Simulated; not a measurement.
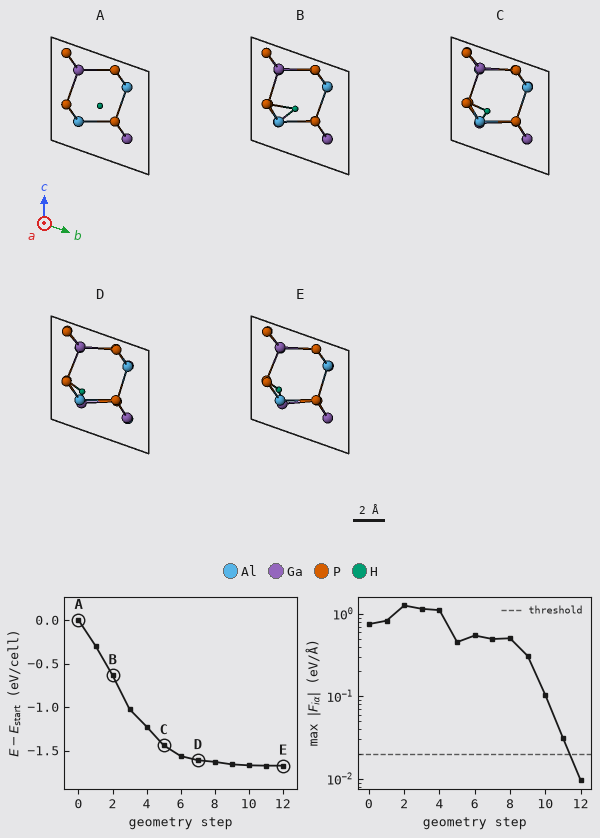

Frames of a relaxation of a defect cell of composition Al$_{4}$Ga$_{4}$P$_{8}$H (cell charge +1), marked on the history of the run. Style: ball-and-stick. Shown: the cell of the calculation (origin shifted), along the a axis.

Case: H interstitial, charge +1, atoms relaxed.

These are results of DFT PBE, scalar-relativistic, plane waves, PAW, not measurements.

Input file:
```yaml
crystal:
  lattice:
    - [3.8960751457, 3.8960751457, 5.5019999399]
    - [3.8960751457, -3.8960751457, -5.5019999399]
    - [-3.8960751457, 3.8960751457, -5.5019999399]
  atoms:
    - { symbol: Al, position: [0.5, 0.5, 0.5] }
    - { symbol: Al, position: [0.5, 0.0, 0.0] }
    - { symbol: Al, position: [0.0, 0.0, 0.5] }
    - { symbol: Al, position: [0.0, 0.5, 0.0] }
    - { symbol: Ga, position: [0.0, 0.5, 0.5] }
    - { symbol: Ga, position: [0.0, 0.0, 0.0] }
    - { symbol: Ga, position: [0.5, 0.0, 0.5] }
    - { symbol: Ga, position: [0.5, 0.5, 0.0] }
    - { symbol: P, position: [0.75, 0.8744217232, 0.6244217232] }
    - { symbol: P, position: [0.75, 0.3744217232, 0.1244217232] }
    - { symbol: P, position: [0.25, 0.3744217232, 0.6244217232] }
    - { symbol: P, position: [0.25, 0.8744217232, 0.1244217232] }
    - { symbol: P, position: [0.25, 0.3755782768, 0.1255782768] }
    - { symbol: P, position: [0.25, 0.8755782768, 0.6255782768] }
    - { symbol: P, position: [0.75, 0.8755782768, 0.1255782768] }
    - { symbol: P, position: [0.75, 0.3755782768, 0.6255782768] }
    - { symbol: H, position: [0.4586488251, 0.221400779, 0.2261743078] }
total_charge: 1
basis:
  ecutwfc: 420
  xc_grid: 2
kpoints:
  mp_grid: { grid: [3, 3, 3], shift: [0.0, 0.0, 0.0] }
hamiltonian:
  xc: pbe
scf:
  occupations: { method: gaussian, width: 0.02 }
output:
  forces: true
  stress: false
  eigenvalues: true
  write_density: true
  write_potential: true
  elf: true
  volumetric_format: npy
relax:
  adjacent_minimum: "off"
  f_tol: 0.02
  max_steps: 60
```

Command:
```bash
dft run input.yaml --threads 4 --pin off --max-ram 10240MiB --backend cpu --events-out ev --progress --plain --runs-dir out
```

Describe the path.

The energy falls by 1.674 eV per cell of the calculation in 12 geometry steps. The largest force component goes from 0.75 to 0.0096 eV/Å. H17 moves most: 1.54 Å roughly along [−2 −2 −1]. Largest moves by element: H 1.54 Å, Ga 0.49 Å, P 0.36 Å, Al 0.17 Å. The cell stays as it was. Some distances before and after: Ga6–P12 2.388 → 3.207 Å, P12–H17 2.212 → 1.434 Å, Ga6–H17 2.528 → 1.865 Å, Ga6–P15 2.388 → 2.309 Å. New near contacts form, among them: Ga6–H17 (2.53 → 1.87 Å), P12–H17 (2.21 → 1.43 Å). Bond angles that change, for instance: Ga6–P9–Ga7 109.3° → 93.2°, Al2–P15–Ga6 109.4° → 93.3°, Al4–P13–Ga6 109.4° → 96.2°. From step 0 to 2: H17 moves most (0.39 Å), energy −0.635 eV per cell of the calculation. From step 2 to 5: H17 moves most (0.55 Å), energy −0.805 eV per cell of the calculation. From step 5 to 7: H17 moves most (0.39 Å), energy −0.171 eV per cell of the calculation. From step 7 to 12: H17 moves most (0.32 Å), energy −62.9 meV per cell of the calculation.

```tsv
step	E − E(0), meV/atom	largest force component, eV/Å
0	0.00	0.7490
1	-17.40	0.8228
2	-37.36	1.2589
3	-60.32	1.1465
4	-72.06	1.1058
5	-84.72	0.4533
6	-91.97	0.5452
7	-94.78	0.4940
8	-95.90	0.5042
9	-97.59	0.3076
10	-98.26	0.1033
11	-98.46	0.0311
12	-98.49	0.0096
```

Limits of the set-up: the periodic images lie only 7.8 Å apart, so the values are limited by the cell's size; the cell is charged, on a uniform background, and energies carry no finite-size correction.

Cost: a run of the PBE relaxation behind this (17 atoms in its input) took 2.2 min of wall time on 4 threads of AMD EPYC 7B13 (Zen 3), with a peak memory of 1 GiB. The host was shared with other jobs. The program was a development build.
